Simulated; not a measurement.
## What a change does: geometry relaxation on MgNi3C

System: MgNi3C (Pm-3m, 5 atoms in the cell).
Method of the first run: Kohn-Sham DFT of a periodic cell, BLYP with D4, built-in PAW, spin-polarised.

The structure derives from an entry of the Crystallography Open Database. Text and figures count atoms from 1; the logs count them from 0 in places.

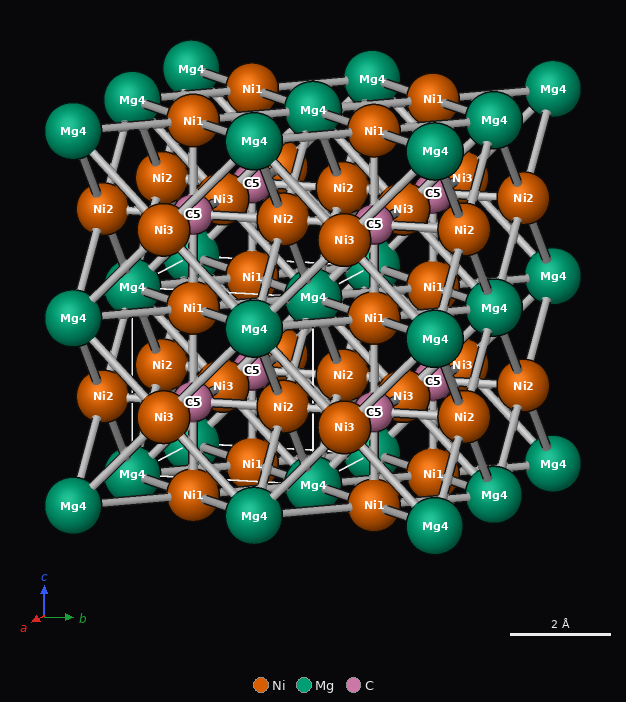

**Figure 1.** The input geometry (ball-and-stick view of the cell of the calculation, repeated 2 × 2 × 2, seen slightly off an axis; atoms are numbered from 1 in the order of the input). An atom can appear more than once, as a periodic image.

**Input file, the first run**
```yaml
crystal:
  lattice:
    - [3.8089, 0.0, 0.0]
    - [0.0, 3.8089, 0.0]
    - [0.0, 0.0, 3.8089]
  atoms:
    - { symbol: Ni, position: [0.5, 0.5, 0.0], spin: 1.0 }
    - { symbol: Ni, position: [0.5, 0.0, 0.5], spin: 1.0 }
    - { symbol: Ni, position: [0.0, 0.5, 0.5], spin: 1.0 }
    - { symbol: Mg, position: [0.0, 0.0, 0.0] }
    - { symbol: C, position: [0.5, 0.5, 0.5] }
hamiltonian:
  xc: blyp
  pseudopotentials: { kind: paw }
  dispersion: d4
magnetization:
  spin_polarized: true
kpoints:
  mp_grid: { grid: [7, 7, 7] }
scf:
  occupations: { method: fermi_dirac, width: 0.05 }
output:
  forces: true
  stress: true
relax:
  f_tol: 0.01
  max_steps: 40
  cell: { stress_tol: 0.05 }
```

Command:
```bash
dft run input.yaml --threads 2 --pin off --max-ram 5632MiB --backend cpu --events-out ev --progress --plain --runs-dir out
```

Hardware: 2 threads of Intel Xeon (Granite Rapids), 16 GiB of memory available, shared host.

**Output, shortened to warnings, some set-up lines, iterations and results (the first run)**
```
WARN: the starting moments were not kept: the SCF closed with an absolute magnetisation of 4.9e-6 μB, where they sum to 3 μB in size (3 sites). That is at most 0.1 of that sum. Measured as dr2_m measures the in/out step, that magnetisation stands 1.3e-11 eV from none, at or under the dr2_threshold of 1.0e-7 eV: it is no larger than a step whose dr2_m would equal this threshold. The system may …
Basis set: ecut = 420 eV, 1045 PW (Γ), exchange–correlation on 54×54×54 points (8 copies of the dense FFT grid, shifted against one another)
Symmetry: 48 space group operations
k-points: 20 of 343
Initial density: superposition of atomic densities (chi_scale 0.1, normalization cell, long waves kept (reshape's long-wave potential 0.01 eV rms))
[...]
SCF iter   1: F=—  HF=-19723.304297 eV  |F-HF|=—  |Δ(HF+E_count)|=         —  Δρ=6.08e-2 (↑6.08e-2 ↓5.43e-2)  dr2=4.68e0  dr2_m=1.62e-1  M=2.288 μB ∫|m|=2.614 μB  β_m=0.30  …
SCF iter   2: F=—  HF=-19722.443822 eV  |F-HF|=—  |Δ(HF+E_count)|=   8.60e-1  Δρ=4.24e-2 (↑2.37e-2 ↓4.24e-2)  dr2=9.42e-1  dr2_m=2.05e-1  M=2.049 μB ∫|m|=2.328 μB  β_m=0.33  …
SCF iter   3: F=—  HF=-19724.058318 eV  |F-HF|=—  |Δ(HF+E_count)|=    1.61e0  Δρ=3.84e-2 (↑1.62e-2 ↓3.84e-2)  dr2=5.62e-1  dr2_m=2.28e-1  M=1.888 μB ∫|m|=2.124 μB  β_m=0.21  …
SCF iter   4: F=—  HF=-19725.146548 eV  |F-HF|=—  |Δ(HF+E_count)|=    1.09e0  Δρ=3.68e-2 (↑1.40e-2 ↓3.68e-2)  dr2=4.82e-1  dr2_m=2.34e-1  M=1.690 μB ∫|m|=1.888 μB  β_m=0.13  …
SCF iter   5: F=—  HF=-19726.073351 eV  |F-HF|=—  |Δ(HF+E_count)|=   9.27e-1  Δρ=2.34e-2 (↑2.34e-2 ↓1.80e-2)  dr2=1.60e-1  dr2_m=1.66e-1  M=1.464 μB ∫|m|=1.628 μB  β_m=0.67  …
[... 38 lines ...]
SCF iter   7: F=—  HF=-19726.976458 eV  |F-HF|=—  |Δ(HF+E_count)|=  4.73e-11  Δρ=3.27e-7 (↑3.27e-7 ↓2.27e-7)  dr2=1.02e-10  dr2_m=1.40e-12  M=0.000 μB ∫|m|=0.000 μB  β_m=0.63 …
SCF iter   8: F=—  HF=-19726.976458 eV  |F-HF|=—  |Δ(HF+E_count)|=  1.02e-10  Δρ=4.43e-8 (↑3.27e-8 ↓4.43e-8)  dr2=2.63e-12  dr2_m=2.31e-14  M=0.000 μB ∫|m|=0.000 μB  β_m=0.79 …
SCF iter   9: F=-19726.976458 eV  HF=-19726.976458 eV  |F-HF|=1.46e-11  |Δ(HF+E_count)|=  1.46e-11  Δρ=8.56e-8 (↑8.15e-8 ↓8.56e-8)  dr2=1.11e-11  dr2_m=2.40e-15  M=0.000 μB …
SCF 4 converged in 9 iterations: F = -19726.976458 eV  dr2 = 1.11e-11
relax step   4: F+E_penalty+E_count = -19726.97645819 eV  Δ(F+E_penalty+E_count) = +1.570e-4 eV  max|allowed force component| = 2.658e-29 eV/Å  Δτ_max = 0.0000 Å  P = +0.001 …
basis re-selected at this cell: Δ(F+E_penalty+E_count) = +1.570e-4 eV, ΔP = -0.004 GPa vs the last step (what re-selecting the basis moved, of the pressure what is left beyond the Pulay correction that the steps carried, after the strain that the cell walked since its last selection, with what the …
SCF converged after 9 iterations
Magnetization: 0.0000 μB (34.0000 up, 34.0000 down)
Absolute magnetization: 0.0000 μB (∫|ρ↑−ρ↓|, with the PAW one-centre terms)
Spin contamination: 0.0000 ħ² per cell (⟨S²⟩ above its minimum at these occupations)
Per-site moments (μB) at R_I (Å): [(5.327330910494233e-8, 0.7845483034108822), (5.327330910681758e-8, 0.7845483034108822), (5.327330896733544e-8, 0.7845483034108822), (-1.6987509991873445e-9, 1.1095188510204717), (1.2590650662426496e-8, 0.7845483034108822)]
Free energy (F): -19726.976458 eV
Harris-Foulkes:  -19726.976458 eV  (|F-HF|=1.46e-11)
Internal energy: -19726.941013 eV  (E = F + TS)
E sigma→0 (E₀):  -19726.958736 eV
Entropy (-TS):   -0.035445 eV (-7.089 meV/atom)
Fermi energy:    15.056184 eV
--- Per-component energies (eV) ---
  E_band       = -1259.680517
  E_kinetic    = 1021.522977
  E_local      = -13206.275717  (includes V_loc(G=0)·N_el)
  E_nonlocal   = 2017.433407
  E_hartree    = 5471.507545
  E_xc         = -326.955331
  E_vxc        = -418.748234  (∫ρ·V_xc dr)
  E_paw        = -5324.268754  (= ΣΔE_a)
  E_vpaw       = -1616.629156  (= ΣTr[D̂ρ^β])
  E_aug_tail   = 0.001570  (compensation charges beyond the density's cutoff)
  E_ewald      = -9376.976042
  E_disp       = -2.946075  (pairwise vdW)
  E_core_change = 0.015406  (= ΣΔE_core)
  E_smearing   = -0.035445  (= −TS)
  E_closure    = -0.000000  (closes the sum)
  Σ components = -19726.976458   (vs F -19726.976458, Δ=0.00e0)
--- Forces (eV/Å), atoms counted from 1 ---
  atom   1  Ni    -0.00000000     0.00000000    -0.00000000
  atom   2  Ni     0.00000000     0.00000000    -0.00000000
  atom   3  Ni     0.00000000    -0.00000000     0.00000000
  atom   4  Mg     0.00000000    -0.00000000     0.00000000
  atom   5  C     -0.00000000     0.00000000    -0.00000000
  max |Σ_I F_I| component: 7.10e-30 eV/Å
--- Stress (GPa, compression-positive) ---
        0.000677       0.000000      -0.000000
        0.000000       0.000677       0.000000
       -0.000000       0.000000       0.000677
[...]
```

The second run used a changed input.

**The two runs side by side**

| quantity | the first run | the second run |
| --- | --- | --- |
| outcome | converged | converged |
| free energy per atom (eV) | −3945.3953 | −3945.6660 |
| energy per atom, smearing taken to zero (eV) | −3945.3917 | −3945.6625 |
| net moment of the cell (μB) | 0.00 | 0.00 |
| absolute moment of the cell (μB) | 0.00 | 0.00 |
| pressure (GPa) | 0.00 | −0.03 |
| volume per atom (Å³) | 11.01 | 10.74 |
| largest force (eV/Å) | 0.000 | 0.000 |
| SCF iterations | 40 | 52 |
| irreducible k-points | 20 | 20 |
| wall time (shared host) | 9.7 s | 11 s |

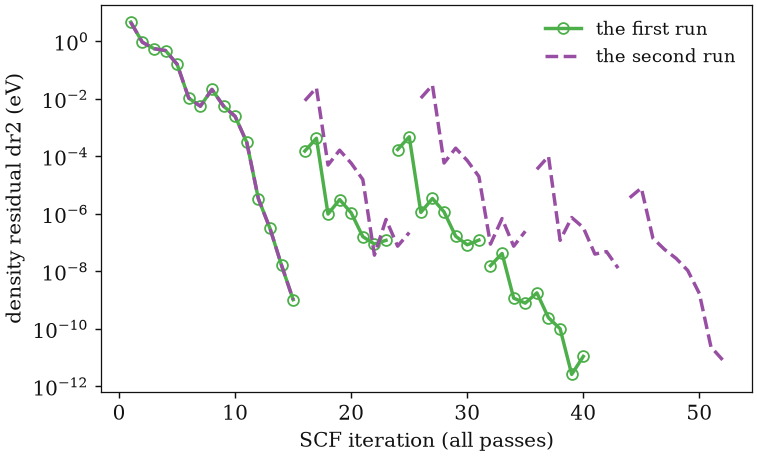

**Figure 2.** Convergence of the two runs: density residual dr2 against the SCF iteration. A break in a curve parts two SCF passes. The first run takes 40 iterations in all, and the second run takes 52.

What was changed in the input?

The change (lines with − go, lines with + come):
```diff
-  dispersion: d4
+  dispersion: d3bj
```

The total energies belong to different models, so their difference says nothing on which is more stable or more accurate. The volume per atom goes from 11.01 to 10.74 Å³. The SCF takes 52 iterations over all geometry steps against 40.

**Output, shortened to warnings, some set-up lines, iterations and results (the second run)**
```
WARN: the starting moments were not kept: the SCF closed with an absolute magnetisation of 4.9e-6 μB, where they sum to 3 μB in size (3 sites). That is at most 0.1 of that sum. Measured as dr2_m measures the in/out step, that magnetisation stands 1.3e-11 eV from none, at or under the dr2_threshold of 1.0e-7 eV: it is no larger than a step whose dr2_m would equal this threshold. The system may …
Basis set: ecut = 420 eV, 1045 PW (Γ), exchange–correlation on 54×54×54 points (8 copies of the dense FFT grid, shifted against one another)
Symmetry: 48 space group operations
k-points: 20 of 343
Initial density: superposition of atomic densities (chi_scale 0.1, normalization cell, long waves kept (reshape's long-wave potential 0.01 eV rms))
[...]
SCF iter   1: F=—  HF=-19724.632795 eV  |F-HF|=—  |Δ(HF+E_count)|=         —  Δρ=6.08e-2 (↑6.08e-2 ↓5.43e-2)  dr2=4.68e0  dr2_m=1.62e-1  M=2.288 μB ∫|m|=2.614 μB  β_m=0.30  …
SCF iter   2: F=—  HF=-19723.772320 eV  |F-HF|=—  |Δ(HF+E_count)|=   8.60e-1  Δρ=4.24e-2 (↑2.37e-2 ↓4.24e-2)  dr2=9.42e-1  dr2_m=2.05e-1  M=2.049 μB ∫|m|=2.328 μB  β_m=0.33  …
SCF iter   3: F=—  HF=-19725.386816 eV  |F-HF|=—  |Δ(HF+E_count)|=    1.61e0  Δρ=3.84e-2 (↑1.62e-2 ↓3.84e-2)  dr2=5.62e-1  dr2_m=2.28e-1  M=1.888 μB ∫|m|=2.124 μB  β_m=0.21  …
SCF iter   4: F=—  HF=-19726.475046 eV  |F-HF|=—  |Δ(HF+E_count)|=    1.09e0  Δρ=3.68e-2 (↑1.40e-2 ↓3.68e-2)  dr2=4.82e-1  dr2_m=2.34e-1  M=1.690 μB ∫|m|=1.888 μB  β_m=0.13  …
SCF iter   5: F=—  HF=-19727.401849 eV  |F-HF|=—  |Δ(HF+E_count)|=   9.27e-1  Δρ=2.34e-2 (↑2.34e-2 ↓1.80e-2)  dr2=1.60e-1  dr2_m=1.66e-1  M=1.464 μB ∫|m|=1.628 μB  β_m=0.67  …
[... 52 lines ...]
SCF iter   7: F=—  HF=-19728.329882 eV  |F-HF|=—  |Δ(HF+E_count)|=   1.45e-8  Δρ=1.07e-6 (↑1.03e-6 ↓1.07e-6)  dr2=1.71e-9  dr2_m=2.60e-13  M=-0.000 μB ∫|m|=0.000 μB  β_m=0.86 …
SCF iter   8: F=—  HF=-19728.329882 eV  |F-HF|=—  |Δ(HF+E_count)|=   3.02e-9  Δρ=1.43e-7 (↑1.43e-7 ↓1.35e-7)  dr2=2.37e-11  dr2_m=9.13e-15  M=-0.000 μB ∫|m|=0.000 μB  …
SCF iter   9: F=-19728.329882 eV  HF=-19728.329882 eV  |F-HF|=3.64e-12  |Δ(HF+E_count)|=  1.82e-11  Δρ=7.66e-8 (↑7.66e-8 ↓7.25e-8)  dr2=8.42e-12  dr2_m=2.41e-15  M=-0.000 μB …
SCF 5 converged in 9 iterations: F = -19728.329882 eV  dr2 = 8.42e-12
relax step   5: F+E_penalty+E_count = -19728.32988164 eV  Δ(F+E_penalty+E_count) = +1.522e-3 eV  max|allowed force component| = 1.199e-29 eV/Å  Δτ_max = 0.0000 Å  P = -0.034 …
basis re-selected at this cell: Δ(F+E_penalty+E_count) = +1.522e-3 eV, ΔP = -0.032 GPa vs the last step (what re-selecting the basis moved, of the pressure what is left beyond the Pulay correction that the steps carried, after the strain that the cell walked since its last selection, with what the …
SCF converged after 9 iterations
Magnetization: -0.0000 μB (34.0000 up, 34.0000 down)
Absolute magnetization: 0.0000 μB (∫|ρ↑−ρ↓|, with the PAW one-centre terms)
Spin contamination: 0.0000 ħ² per cell (⟨S²⟩ above its minimum at these occupations)
Per-site moments (μB) at R_I (Å): [(-4.9062276955479503e-8, 0.7780483725729453), (-4.9062276235985095e-8, 0.7780483725729453), (-4.906227687480821e-8, 0.7780483725729453), (1.7329229227430496e-9, 1.1003265606749744), (-1.499716379354371e-8, 0.7780483725729453)]
Free energy (F): -19728.329882 eV
Harris-Foulkes:  -19728.329882 eV  (|F-HF|=3.64e-12)
Internal energy: -19728.295214 eV  (E = F + TS)
E sigma→0 (E₀):  -19728.312548 eV
Entropy (-TS):   -0.034667 eV (-6.933 meV/atom)
Fermi energy:    15.533450 eV
--- Per-component energies (eV) ---
  E_band       = -1231.631375
  E_kinetic    = 1023.853275
  E_local      = -13078.837286  (includes V_loc(G=0)·N_el)
  E_nonlocal   = 2017.180311
  E_hartree    = 5420.852529
  E_xc         = -327.913193
  E_vxc        = -420.062824  (∫ρ·V_xc dr)
  E_paw        = -5323.741626  (= ΣΔE_a)
  E_vpaw       = -1615.471090  (= ΣTr[D̂ρ^β])
  E_aug_tail   = 0.001573  (compensation charges beyond the density's cutoff)
  E_ewald      = -9455.312682
  E_disp       = -4.393521  (pairwise vdW)
  E_core_change = 0.015406  (= ΣΔE_core)
  E_smearing   = -0.034667  (= −TS)
  E_closure    = -0.000000  (closes the sum)
  Σ components = -19728.329882   (vs F -19728.329882, Δ=0.00e0)
--- Forces (eV/Å), atoms counted from 1 ---
  atom   1  Ni     0.00000000     0.00000000    -0.00000000
  atom   2  Ni    -0.00000000    -0.00000000    -0.00000000
  atom   3  Ni     0.00000000    -0.00000000     0.00000000
  atom   4  Mg     0.00000000     0.00000000     0.00000000
  atom   5  C      0.00000000    -0.00000000    -0.00000000
  max |Σ_I F_I| component: 1.39e-29 eV/Å
--- Stress (GPa, compression-positive) ---
       -0.033934       0.000000      -0.000000
        0.000000      -0.033934      -0.000000
       -0.000000       0.000000      -0.033934
[...]
```

For both runs: Warnings: starting moments were lost or changed. Points of doubt noted for this run: forces on files of another functional.
